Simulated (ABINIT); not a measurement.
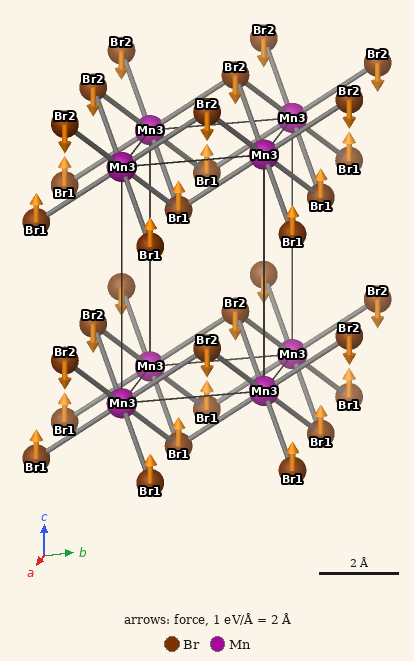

Starting geometry of crystalline MnBr₂ (set up in P-3m1) with the computed forces as orange arrows. A ball-and-stick model of the cell of the calculation, seen slightly off an axis.

The run lets cell and atoms move.

These are results of Kohn-Sham DFT of a periodic cell, PBEsol, JTH PAW PBE v2.0 in ABINIT 10.8.3, not measurements.

The input:
```
pp_dirpath "./"
pseudos "Br.GGA_PBE-JTH.xml, Mn.GGA_PBE-JTH.xml"

acell 3*1.0 Angstrom
rprim
     3.8200000000     0.0000000000     0.0000000000
    -1.9100000000     3.3082170425     0.0000000000
     0.0000000000     0.0000000000     6.1900000000
ntypat 2
znucl 35 25
natom 3
typat 1 1 2
xred
     0.6666666667     0.3333333333     0.7500000000
     0.3333333333     0.6666666667     0.2500000000
     0.0000000000     0.0000000000     0.0000000000
chkprim 0
chksymtnons 0
tolsym 1.0e-6

ecut 26.0
pawecutdg 48.0
pawxcdev 0

kptopt 1
ngkpt 4 4 2
nshiftk 1
shiftk 0.0 0.0 0.0

ixc -116133

nband 20
occopt 3
tsmear 0.05 eV

nsppol 2
spinat
     0.0000000000     0.0000000000     0.0000000000
     0.0000000000     0.0000000000     0.0000000000
     0.0000000000     0.0000000000     4.0000000000

nstep 100
tolvrs 1.0e-9

iomode 3
prtwf 0
prtden 0
prteig 0
prtebands 0
enunit 1
prtvol 2

ionmov 22
ntime 60
tolmxf 0.0002
optcell 2
dilatmx 1.08
ecutsm 0.5
```

Launched with:
```bash
mpirun --bind-to none -np 4 abinit run.abi > log 2>&1
```

What follows when this structure is relaxed?

It isn't relaxed: the largest force vector, on Br atoms, is 0.38 eV/Å. The atoms end up moving mostly along the starting forces (cosine between the two patterns 1.00). The largest moves relative to the cell, 0.12 Å, are those of Br1 and Br2. Br1 goes along +c. Mn stays in place. Cell: a = b 3.820 → 3.816 Å (−0.1 %), c 6.190 → 6.468 Å (+4.5 %). Volume +4.3 %. Near-neighbour distances that change, for instance: Br1–Mn3 2.694 → 2.662 Å. The space group stays P-3m1 (No. 164). After 6 geometry steps the energy has fallen by 29.4 meV per cell of the calculation. The largest force component goes from 0.38 to 0.0016 eV/Å. Pressure: −1.19 GPa at the start and 0.00 GPa at the end. Cost: 4.4 min on 4 threads of Intel(R) Xeon(R) Platinum 8488C (Sapphire Rapids) (shared host), peak memory 0.76 GiB.

Limits of the set-up: layers or molecules are held without a dispersion correction, so any spacing between them is unreliable; only the magnetic order of this start and cell was tried (total moment 5.0 μB per cell).
